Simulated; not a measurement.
**Run report: Zr8PS14, nudged elastic band (part 2 of 2)**

Continued. System: Zr8PS14 (defect cell, 23 atoms in the cell). Method: DFT PBE, scalar-relativistic, plane waves, PAW, no spin polarisation; cutoff 420 eV, 2×2×2 k-mesh, Gaussian smearing of 0.02 eV. The structure derives from a Materials Project entry. It belongs to a series of runs on one base structure; here: climbing-image band for the jump of P by 3.42 A.

Geometry of the input (Å; fractional positions):
```
5.5278  -3.1915  6.7579
5.5278  -3.1915  -6.7579
-1.8426  9.5745  0.0000
Zr 0.0080  -0.0122  -0.0150
Zr 0.5235  0.5174  0.0216
Zr 0.3774  0.3652  0.2583
Zr 0.2505  0.2390  0.5007
Zr 0.1423  0.1754  0.7858
Zr 0.8520  0.8884  0.2166
Zr 0.7094  0.7415  0.4966
Zr 0.6198  0.6064  0.7417
P  0.6148  0.8267  0.2637
S  0.1023  0.3052  0.2461
S  0.9772  0.1874  0.5029
S  0.8604  0.0587  0.7415
S  0.7187  0.9410  -0.0231
S  0.4542  0.6837  0.4978
S  0.3551  0.5607  0.7498
S  0.2361  0.4639  0.0209
S  0.1402  0.9251  0.2442
S  0.6540  0.4387  0.2615
S  0.5237  0.2927  0.4983
S  0.3956  0.1819  0.7557
S  0.2790  0.0595  -0.0096
S  0.8950  0.6757  0.7367
S  0.7869  0.5685  0.0073
```

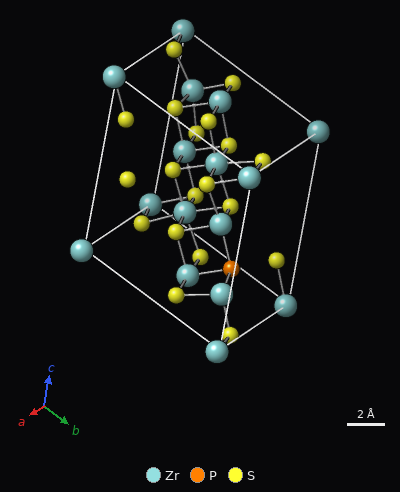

The input geometry (ball-and-stick view of the cell of the calculation, seen slightly off an axis). An atom can appear more than once, as a periodic image.

### Output, continued
```
  k-point 0: bands = ["-44.3128", "-44.3082", "-43.9300", "-43.9233", "-43.8745", "-43.8721", "-43.4148", "-43.4139", "-22.4001", "-22.3778", "-22.3311", "-22.3209", "-22.3063", "-22.2820", "-22.0847", "-22.0613", "-22.0309", "-21.9829", "-21.9611", "-21.9521", "-21.9471", "-21.9322", "-21.9277", "-21.9081", "-21.8949", "-21.8877", "-21.5620", "-21.5596", "-21.5280", "-21.5184", "-21.5131", "-21.4999", "-7.4080", "-7.1564", "-7.0207", "-6.8245", "-6.7483", "-6.6920", "-6.6627", "-6.6285", "-6.6062", "-6.5853", "-6.5500", "-6.4642", "-6.4363", "-6.4074", "-3.5279", "0.8201", "0.8979", "0.9438", "1.2284", "1.3285", "1.3789", "1.5345", "1.5914", "1.6503", "1.7222", "1.7722", "1.8081", "1.8539", "1.9262", "1.9960", "2.0723", "2.1411", "2.1810", "2.2888", "2.3522", "2.4182", "2.4502", "2.5143", "2.5859", "2.6578", "2.7108", "2.7603", "2.7869", "2.7947", "3.0634", "3.0711", "3.1147", "3.2776", "3.4237", "3.4766", "3.5466", "3.5876", "3.6935", "3.7966", "3.9000", "4.0276", "4.1862", "4.3004", "4.4032", "5.2878", "5.9407", "6.0917", "6.2076", "6.3153", "6.4011", "6.6743", "6.7718", "6.9552", "7.2167", "7.2409", "7.3315", "7.4285", "7.5337", "7.6076", "7.7586", "7.8836", "7.9556", "8.0835", "8.1904", "8.2941", "8.4146", "8.6168", "8.7294", "8.8251"]
  k-point 1: bands = ["-44.3128", "-44.3082", "-43.9300", "-43.9233", "-43.8745", "-43.8721", "-43.4148", "-43.4139", "-22.4001", "-22.3778", "-22.3311", "-22.3209", "-22.3063", "-22.2820", "-22.0847", "-22.0613", "-22.0309", "-21.9829", "-21.9611", "-21.9521", "-21.9471", "-21.9322", "-21.9277", "-21.9082", "-21.8949", "-21.8877", "-21.5620", "-21.5596", "-21.5280", "-21.5184", "-21.5131", "-21.4999", "-7.4537", "-7.1106", "-6.9899", "-6.8178", "-6.7447", "-6.7003", "-6.6537", "-6.6514", "-6.6069", "-6.5897", "-6.5372", "-6.4637", "-6.4463", "-6.4240", "-3.5294", "0.8473", "0.9069", "0.9606", "1.1257", "1.2339", "1.3594", "1.5073", "1.5550", "1.5821", "1.6916", "1.7802", "1.8615", "1.8719", "1.9763", "2.1287", "2.1393", "2.1572", "2.2259", "2.2878", "2.3696", "2.4296", "2.4796", "2.5482", "2.6108", "2.6756", "2.7439", "2.7765", "2.8003", "2.8382", "3.0390", "3.0764", "3.0932", "3.2594", "3.3663", "3.4695", "3.4794", "3.5624", "3.6285", "3.7580", "3.8833", "4.0266", "4.0891", "4.2945", "4.5098", "5.3193", "5.9617", "6.1015", "6.2341", "6.3087", "6.4234", "6.7039", "6.7547", "6.9478", "7.1529", "7.2161", "7.3375", "7.4347", "7.5484", "7.6112", "7.7127", "7.9100", "7.9198", "8.0849", "8.1822", "8.2847", "8.4143", "8.5925", "8.7121", "8.8202"]
  k-point 2: bands = ["-44.3128", "-44.3082", "-43.9300", "-43.9233", "-43.8745", "-43.8721", "-43.4148", "-43.4139", "-22.4003", "-22.3778", "-22.3315", "-22.3203", "-22.3066", "-22.2817", "-22.0808", "-22.0630", "-22.0322", "-21.9880", "-21.9601", "-21.9497", "-21.9460", "-21.9340", "-21.9271", "-21.9080", "-21.8952", "-21.8862", "-21.5623", "-21.5594", "-21.5299", "-21.5180", "-21.5116", "-21.5000", "-7.4617", "-7.0442", "-6.9689", "-6.8864", "-6.7700", "-6.7194", "-6.6834", "-6.6427", "-6.6067", "-6.5757", "-6.5331", "-6.4827", "-6.4555", "-6.3598", "-3.5291", "0.7594", "0.8908", "0.9347", "1.2579", "1.3955", "1.5026", "1.5409", "1.5789", "1.6159", "1.6700", "1.7155", "1.7814", "1.8185", "1.9428", "1.9699", "2.0513", "2.0977", "2.2052", "2.2721", "2.3776", "2.4627", "2.4867", "2.5432", "2.6082", "2.6728", "2.7472", "2.8384", "2.8714", "2.9027", "2.9577", "3.1045", "3.1399", "3.2157", "3.2848", "3.3162", "3.4620", "3.6441", "3.6882", "3.8243", "3.9562", "4.0263", "4.1424", "4.2330", "4.4602", "5.2915", "6.0203", "6.1170", "6.3208", "6.4005", "6.5297", "6.5837", "6.7854", "6.8958", "7.0325", "7.2041", "7.3423", "7.4656", "7.4835", "7.5194", "7.7173", "7.8978", "8.0557", "8.0792", "8.1635", "8.2362", "8.5049", "8.6439", "8.7803", "8.8729"]
  k-point 3: bands = ["-44.3128", "-44.3082", "-43.9300", "-43.9233", "-43.8745", "-43.8721", "-43.4148", "-43.4139", "-22.4003", "-22.3778", "-22.3315", "-22.3203", "-22.3066", "-22.2817", "-22.0808", "-22.0630", "-22.0322", "-21.9880", "-21.9601", "-21.9497", "-21.9460", "-21.9340", "-21.9271", "-21.9080", "-21.8952", "-21.8862", "-21.5623", "-21.5594", "-21.5299", "-21.5180", "-21.5116", "-21.5000", "-7.4642", "-7.0458", "-6.9590", "-6.8752", "-6.7824", "-6.7127", "-6.7009", "-6.6353", "-6.6029", "-6.5817", "-6.5350", "-6.4900", "-6.4470", "-6.3587", "-3.5273", "0.7558", "0.8998", "0.9277", "1.2174", "1.4199", "1.4451", "1.5397", "1.6006", "1.6513", "1.7019", "1.7160", "1.7641", "1.8530", "1.8856", "1.9798", "2.0356", "2.0754", "2.2590", "2.2771", "2.3793", "2.4795", "2.5072", "2.5431", "2.5815", "2.6705", "2.7537", "2.8426", "2.8469", "2.9348", "2.9730", "3.0874", "3.1100", "3.2270", "3.2433", "3.3636", "3.4975", "3.5730", "3.7294", "3.8161", "3.9638", "4.0261", "4.1408", "4.2176", "4.4507", "5.2718", "6.0286", "6.1301", "6.3435", "6.4001", "6.5009", "6.6451", "6.7780", "6.8842", "7.0031", "7.2275", "7.3361", "7.4152", "7.4677", "7.5372", "7.7367", "7.8663", "8.0383", "8.0702", "8.1998", "8.2191", "8.5251", "8.6562", "8.7946", "8.8663"]
this run last wrote the band of iteration 7 to [file]
--- NEB band (5 images, 7 band iterations, 203 SCF iterations) ---
  forward barrier  = 1.458777 eV
  backward barrier = 1.459003 eV
  lagrangian_above_aufbau_ev (what the smearing adds, to first order; not taken off the barriers): saddle image -0.000107 eV, end points -0.000148 and -0.000156 eV
  climbing image's point = of an order that was not read
  energies are F+E_penalty+E_count in eV, relative to image 0
  image     s (Å)  Δ vs image 0  max|band force component| (eV/Å)
      0    0.0000      0.000000                                 —
      1    1.0421      0.529088                          2.337e-2
  *   2    2.0842      1.458777                          2.467e-2
      3    3.1294      0.534230                          2.395e-2
      4    4.1747     -0.000226                                 —
  climbing-image geometry (image 2):
  cell:  # Å, volume = 635.8534 Å³
    - [5.5278124674, -3.1914840161, 6.7579086874]
    - [5.5278124674, -3.1914840161, -6.7579086874]
    - [-1.8426041558, 9.5744520483, 0.0]
  atoms:
    - { symbol: Zr, position: [0.011788296425808262, 0.009226787415819093, -0.006658648524853544] }
    - { symbol: Zr, position: [0.5196165441527322, 0.4809138952378012, 0.0057793996829438865] }
    - { symbol: Zr, position: [0.3720604762661838, 0.3714204600798899, 0.24900522835895716] }
    - { symbol: Zr, position: [0.2529719704654001, 0.2534697304163849, 0.500816697978459] }
    - { symbol: Zr, position: [0.10478361904900446, 0.1437459199600017, 0.743597527024661] }
    - { symbol: Zr, position: [0.8976959305466129, 0.8970415443519063, 0.21913067837762729] }
    - { symbol: Zr, position: [0.7274043987681257, 0.7278735237765414, 0.5310315937298193] }
    - { symbol: Zr, position: [0.6134805947514694, 0.6154735055061185, 0.7566814559731915] }
    - { symbol: P, position: [0.8119727700661755, 0.81337729283991, 0.37526519662209235] }
    - { symbol: S, position: [0.10070480858417075, 0.31626341808757347, 0.24968711958538237] }
    - { symbol: S, position: [0.9792561858821911, 0.20593357577376165, 0.4920897263798779] }
    - { symbol: S, position: [0.839832882431879, 0.06378664550125862, 0.7540432215051759] }
    - { symbol: S, position: [0.7169447922626573, 0.9438058399073614, -0.01775622174722602] }
    - { symbol: S, position: [0.447753207463927, 0.680900561906737, 0.4939945274421069] }
    - { symbol: S, position: [0.3579459623583785, 0.5700670747461465, 0.7753412021242219] }
    - { symbol: S, position: [0.23351525004615897, 0.4471046496453525, -0.002360642121603307] }
    - { symbol: S, position: [0.17742009260153457, 0.9439551586168093, 0.256146039975776] }
    - { symbol: S, position: [0.6460095296614469, 0.4196118461072239, 0.2579932727927682] }
    - { symbol: S, position: [0.5244387287624414, 0.308600221630985, 0.5001601128153655] }
    - { symbol: S, position: [0.3911552098377524, 0.17760774587580908, 0.7520713553961959] }
    - { symbol: S, position: [0.2671551586120662, 0.054989761832701906, -0.025448612429422354] }
    - { symbol: S, position: [0.9083415855453861, 0.6810101202550055, 0.7678772332324242] }
    - { symbol: S, position: [0.7852520054084978, 0.5613207205789016, -0.00348746412394052] }
```

### The last band as extended XYZ (Å, eV, eV/Å)
```
23
Lattice="5.5278 -3.1915 6.7579 5.5278 -3.1915 -6.7579 -1.8426 9.5745 0.0000" Properties=species:S:1:pos:R:3:forces:R:3 image=0 energy=-46888.42867
Zr    0.0046   -0.1305    0.1366   -0.0035   0.0037  -0.0073
Zr    5.7139   -3.1148    0.0412    0.0103   0.0079  -0.0008
Zr    3.6290    0.1035    0.0822   -0.0150   0.0040   0.0022
Zr    1.7833    3.2314    0.0780    0.0092  -0.0092   0.0015
Zr    0.3085    6.5093   -0.2236   -0.0102   0.0044  -0.0019
Zr    9.2218   -3.4810   -0.2463    0.0031  -0.0071  -0.0017
Zr    7.1054    0.1238   -0.2174    0.0158  -0.0061  -0.0078
Zr    5.4115    3.1884    0.0908   -0.0054  -0.0037  -0.0123
P     7.4825   -2.0760   -1.4317   -0.0120   0.0137   0.0049
S     1.7994    1.0553   -1.3715    0.0016   0.0007   0.0069
S     5.5111    1.0980    5.3376   -0.0022  -0.0027   0.0024
S     3.7139    4.1668    5.4178    0.0011  -0.0080  -0.0030
S     9.2169   -5.5179   -1.5026   -0.0009   0.0000  -0.0049
S     5.3730    1.1345   -1.5506   -0.0003   0.0078   0.0100
S     3.6812    4.2558   -1.3894    0.0033   0.0034   0.0010
S     3.8309   -2.0338   -1.5391    0.0045   0.0004   0.0008
S     5.4389   -1.0615   -5.3042   -0.0032  -0.0093   0.0025
S     5.5586   -0.9841    1.4545   -0.0029  -0.0005  -0.0074
S     3.5945    2.1658    1.5613    0.0058   0.0052   0.0012
S     1.8000    5.3922    1.4445   -0.0080  -0.0044   0.0063
S     1.8885   -1.1718    1.4835    0.0013  -0.0047   0.0068
S     7.3249    2.0406    1.4822    0.0050   0.0096   0.0038
S     7.4787   -4.2556    1.4758    0.0025  -0.0052  -0.0036
23
Lattice="5.5278 -3.1915 6.7579 5.5278 -3.1915 -6.7579 -1.8426 9.5745 0.0000" Properties=species:S:1:pos:R:3:forces:R:3 image=1 energy=-46887.89958
Zr    0.0544   -0.1660    0.0359   -0.0525  -0.0250   0.0556
Zr    5.7333   -3.0681    0.1833    0.2239   0.0643  -0.0654
Zr    3.6139    0.0649    0.0166   -0.0333   0.0684   0.0284
Zr    1.8288    3.2253    0.0082   -0.0285   0.0483   0.0625
Zr    0.2295    6.4249   -0.3124    0.2419   0.1355   0.0054
Zr    9.3797   -3.5873   -0.0121   -0.1200   0.0707   0.0226
Zr    7.0455    0.3140   -0.0140   -0.0034  -0.1040   0.0143
Zr    5.3712    3.2499    0.0109   -0.0127  -0.0589   0.0628
P     7.8144   -1.8719   -0.7476   -0.4682  -0.2791  -0.7330
S     1.8163    1.0619   -1.4502   -0.0018   0.0157   0.0431
S     5.5374    0.9917    5.2818   -0.0781   0.0709   0.0852
S     3.6373    4.2132    5.3336    0.0555  -0.1115   0.1282
S     9.2176   -5.4562   -1.5032    0.0246   0.0177   0.0642
S     5.3721    1.1260   -1.5693    0.0662  -0.0031   0.0418
S     3.7060    4.4090   -1.4162    0.0272  -0.0455   0.0530
S     3.8557   -2.1174   -1.5144    0.1049   0.0954  -0.0444
S     5.6539   -1.1341   -5.2226   -0.0518   0.0042  -0.0142
S     5.4100   -0.9222    1.5311    0.0181   0.0248   0.0348
S     3.6267    2.1426    1.4780   -0.0339   0.0268   0.0477
S     1.7386    5.3831    1.4114    0.0144   0.0057   0.0005
S     1.8642   -1.2413    1.4095    0.0631   0.0406   0.0062
S     7.3655    2.2260    1.5334    0.0092  -0.0330   0.0224
S     7.4598   -4.3639    1.5621    0.0352  -0.0289   0.0785
23
Lattice="5.5278 -3.1915 6.7579 5.5278 -3.1915 -6.7579 -1.8426 9.5745 0.0000" Properties=species:S:1:pos:R:3:forces:R:3 image=3 energy=-46887.89444
Zr    0.1572   -0.0583   -0.0086    0.0120   0.0593  -0.0636
Zr    5.2968   -3.2343    0.3118   -0.2375  -0.1332  -0.0048
Zr    3.6992   -0.0345   -0.0076    0.0290  -0.0470  -0.0623
Zr    1.9141    3.1257   -0.0158    0.0335  -0.0676  -0.0279
Zr   -0.2059    6.2594   -0.1858   -0.2191  -0.0616   0.0640
Zr    9.5389   -3.5060    0.0135    0.0038   0.1019  -0.0165
Zr    7.2031    0.3977    0.0116    0.1189  -0.0705  -0.0247
Zr    5.4732    3.3583   -0.0334    0.0529   0.0251  -0.0560
P     8.7683   -1.3195    0.7406    0.4618   0.2743   0.7409
S     1.9013    1.0482   -1.4768    0.0334  -0.0256  -0.0481
S     5.6476    0.9211    5.2261   -0.0205  -0.0244  -0.0336
S     3.5957    4.3668    5.1955   -0.0353   0.0268  -0.0784
S     9.2176   -5.4180   -1.5321   -0.0096   0.0307  -0.0243
S     5.4009    1.1353   -1.5347    0.0503  -0.0041   0.0124
S     3.6640    4.4318   -1.4088   -0.0639  -0.0396  -0.0057
S     3.7886   -2.1918   -1.4121   -0.0120  -0.0050  -0.0010
S     5.6836   -1.1253   -5.1872   -0.0656   0.0020  -0.0423
S     5.5198   -0.9925    1.4750    0.0757  -0.0699  -0.0843
S     3.7117    2.1287    1.4515    0.0019  -0.0147  -0.0432
S     1.6704    5.3085    1.5138   -0.1026  -0.0939   0.0442
S     1.8224   -1.2191    1.4164   -0.0271   0.0453  -0.0524
S     7.3661    2.2649    1.5049   -0.0249  -0.0176  -0.0651
S     7.4183   -4.2110    1.4243   -0.0552   0.1093  -0.1275
23
Lattice="5.5278 -3.1915 6.7579 5.5278 -3.1915 -6.7579 -1.8426 9.5745 0.0000" Properties=species:S:1:pos:R:3:forces:R:3 image=4 energy=-46888.42889
Zr    0.1174    0.0033   -0.0858    0.0039  -0.0035   0.0018
Zr    5.2188   -3.3170    0.2223    0.0091  -0.0037   0.0019
Zr    3.7449   -0.0394   -0.0827   -0.0042   0.0066  -0.0016
Zr    1.9002    3.0882   -0.0853    0.0061  -0.0028   0.0007
Zr   -0.1874    6.3046   -0.0436   -0.0044  -0.0032  -0.0066
Zr    9.4775   -3.3176    0.2190   -0.0054   0.0038   0.0004
Zr    7.3618    0.2909    0.2463   -0.0067   0.0024   0.0063
Zr    5.5236    3.3228   -0.1296   -0.0017   0.0011  -0.0016
P     9.1011   -1.1167    1.4294    0.0039  -0.0026   0.0020
S     1.9304    1.0243   -1.5625   -0.0004  -0.0011  -0.0002
S     5.4954    0.9813    5.3031    0.0038   0.0047   0.0021
S     3.5756    4.2580    5.2829    0.0016  -0.0004  -0.0003
S     9.2576   -5.2351   -1.4789   -0.0029  -0.0014  -0.0012
S     5.6177    1.0667   -1.4531    0.0010  -0.0011  -0.0020
S     3.6418    4.3642   -1.4834    0.0004  -0.0017  -0.0012
S     3.7302   -2.1998   -1.4484   -0.0007  -0.0008  -0.0001
S     5.6849   -1.1351   -5.2071   -0.0020   0.0019  -0.0037
S     5.5432   -1.0966    1.4180    0.0065   0.0022  -0.0004
S     3.7262    2.1349    1.3711   -0.0016   0.0006  -0.0025
S     1.6950    5.2253    1.5358    0.0025  -0.0014   0.0021
S     1.8499   -1.0667    1.3879   -0.0042  -0.0010   0.0012
S     7.3673    2.3253    1.5072   -0.0010  -0.0012   0.0027
S     7.3406   -4.1638    1.3437   -0.0036   0.0026   0.0004
```

### Summary

| quantity | value |
| --- | --- |
| outcome | converged |
| highest image above the start | 1.459 eV |
| highest image above the end | 1.459 eV |
| electrons treated | 185 |
| wall time | 2.6 min (CPU time 8.2 min) |
| peak memory | 2.8 GiB |

### Remarks

The cell holds an odd number of electrons but the run has no spin polarisation. The order of the saddle point was not checked.

Hardware used: 4 threads of Intel Xeon 6975P-C (Granite Rapids). The host was shared, and the program was a development build.
